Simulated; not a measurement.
ZrSeS

The calculation's input:

```
crystal:
  lattice:
    - [3.7500238339, 0.0, 0.0]
    - [-1.8750119169, 3.2476159049, 0.0]
    - [0.0, 0.0, 6.2348208942]
  atoms:
    - { symbol: Zr, position: [0.0, 0.0, 0.01250955] }
    - { symbol: Se, position: [0.6666666667, 0.3333333333, 0.75337843] }
    - { symbol: S, position: [0.3333333333, 0.6666666667, 0.23411203] }
hamiltonian:
  xc: pbesol
  pseudopotentials: { kind: paw, source: jth, xc_functional: pbe }
kpoints:
  mp_grid: { grid: [8, 8, 5] }
scf:
  occupations: { method: fermi_dirac, width: 0.05 }
output:
  forces: true
  stress: true
  eigenvalues: true
  write_density: true
  write_potential: true
  elf: true
  volumetric_format: npy
relax:
  f_tol: 0.01
  max_steps: 40
  cell: { stress_tol: 0.05 }
```

Run with:

```sh
dft run input.yaml --threads 2 --pin off --max-ram 5632MiB --backend cpu --events-out ev --progress --plain --runs-dir out
```

Below, planes, directions and counts refer to the conventional cell (a = 3.68 Å, b = 3.68 Å, c = 6.02 Å, α = 90.00°, β = 90.00°, γ = 120.00°).

The fields are those of the run's last geometry, not of the input's.

Space group P3m1; a cell that goes back to a database of computed crystals (as listed there, or changed since), not necessarily the ambient phase.

Computed with an electronic-structure code, Kohn-Sham DFT of a periodic cell, PBEsol, JTH PAW.

Question: What will maps of the valence pseudo-density and electron localisation function show?

Answer: Zr–S (2.54 Å): ρ is about 0.45 e/Å³ halfway; the ELF peaks at about 0.85 in the valence shell of S, 0.8 Å from its nucleus, and is about 0.40 at the midpoint.
Zr–Se (2.68 Å): the density is about 0.4 e/Å³ at the midpoint; the ELF is about 0.45 at the midpoint.

Question: Metal or insulator at this level of theory?

Answer: It is gapped, with a Kohn–Sham gap of 0.41 eV at the computed k-points, an upper bound to the gap of this method.

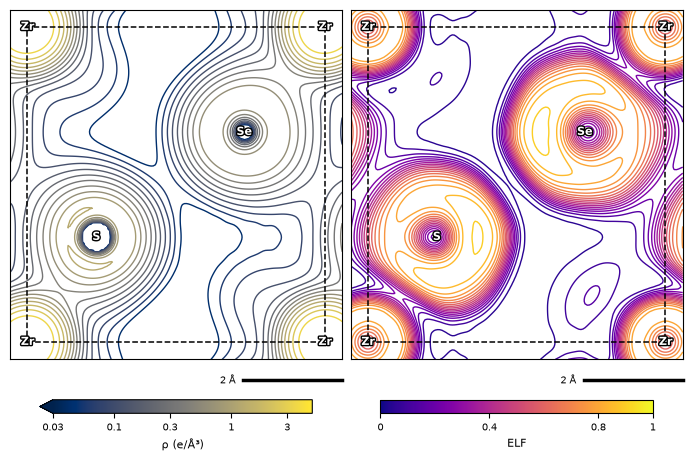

Computed valence pseudo-density and electron localisation function on the (110) plane of the conventional cell, in this order. 

The density is the valence pseudo-density of a PAW calculation; it isn't the true density close to the nuclei.

Cost: the PBEsol cell relaxation behind this (3 atoms in its input) took 3.5 min of wall time on 2 threads of Intel Xeon at 2.5 GHz (Skylake/Cascade Lake), with a peak memory of 0.62 GiB. The host was shared, and the program was a development build.
